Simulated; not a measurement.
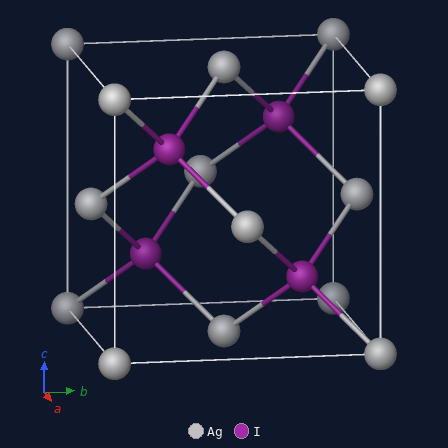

System: AgI, space group F-43m (No. 216). The picture shows the conventional cell.

Starting cell:
```yaml
crystal:
  lattice:
    - [0.00000, 3.23650, 3.23650]
    - [3.23650, 0.00000, 3.23650]
    - [3.23650, 3.23650, 0.00000]
  atoms:
    - { symbol: Ag, position: [0.00000, 0.00000, 0.00000] }
    - { symbol: I, position: [0.75000, 0.75000, 0.75000] }
```

Method: periodic Kohn-Sham DFT of a crystal at fixed atoms, scaled to the stated factor times the given cell; pressure positive in compression. Level: PBE.

```tsv
setting	value
method	frozen-core PAW
relativity	scalar
k mesh	7×7×7
occupations	Fermi–Dirac
smearing width	0.03 eV
wave cutoff	420 eV
PAW set	soft_2
```

V(given) is 33.90 Å³/atom.

Predict the pressure against V/V(given). The V/V(given) takes the values 0.96, 0.98, 1.00, 1.02, 1.04.

The pressure falls from 3.925 GPa at V/V(given) 0.96 to 0.901 GPa at 1.04.

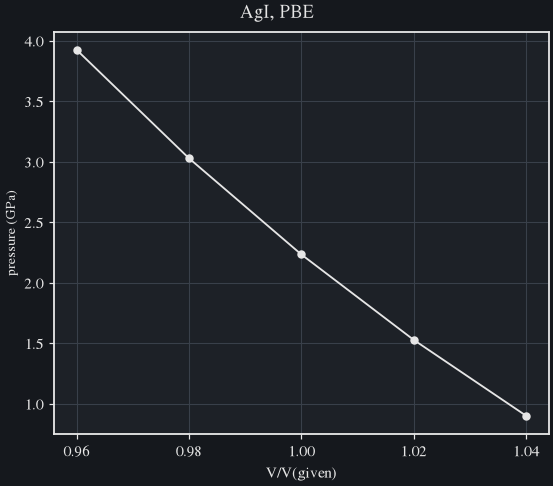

Note: no spin-orbit coupling on heavy atoms; the volumes run don't bracket the minimum of the energy, so any equilibrium value is extrapolated.

Cost: 5 timed runs behind this (inputs of 2 atoms) needed 4.8 to 28 s of wall time each (median 5 s), on one thread (processor not recorded). The program was a development build.
